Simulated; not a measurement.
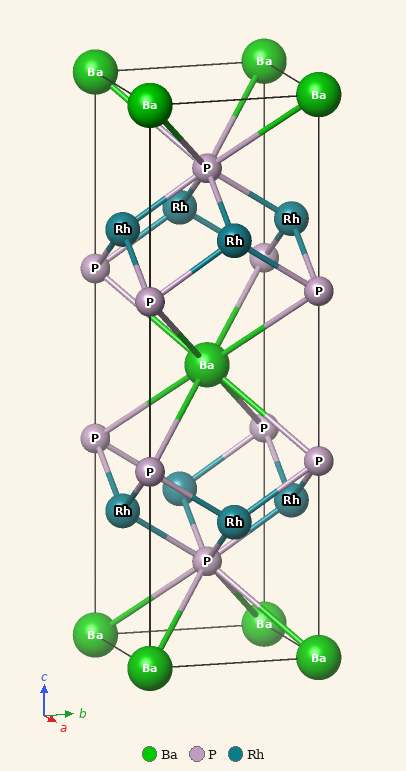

We look at a ball-and-stick model of the crystal slightly off an axis. The conventional unit cell is outlined; an atom on or near a face, edge or corner is repeated at each equivalent position.

Pairs joined by sticks: Ba–P up to 4.19 Å, P–Rh up to 2.96 Å (cut-off distances).

What is the chemical formula?

Answer. BaP2Rh2. The cell holds 2 Ba, 4 P, 4 Rh, counting shared atoms by their share.

Name the space group.

Answer. I4/mmm (No. 139), with Ba on 2a, P on 4e and Rh on 4d.

What is the name of this structure type?

Answer. ThCr₂Si₂ type.

What surrounds each P atom?

Answer. Each P has four Ba and four Rh.

In how many dimensions do the bonds extend?

Answer. With all bonds counted the structure is a three-dimensional framework. Leaving out the bonds to Ba, what remains is PRh layers parallel to (001).

Origin of the cell: a structure listed in the Materials Project. Earlier steps of the study may have refined or changed the cell and positions. It was the input of a calculation with the program.

Timing: a run of the PBEsol single point behind this (5 atoms in its input) took 4.1 s on 2 threads of Intel Xeon Platinum 8488C (Sapphire Rapids), with a peak memory of 0.46 GiB. The host was shared, so the time is rough. The program was a development build.
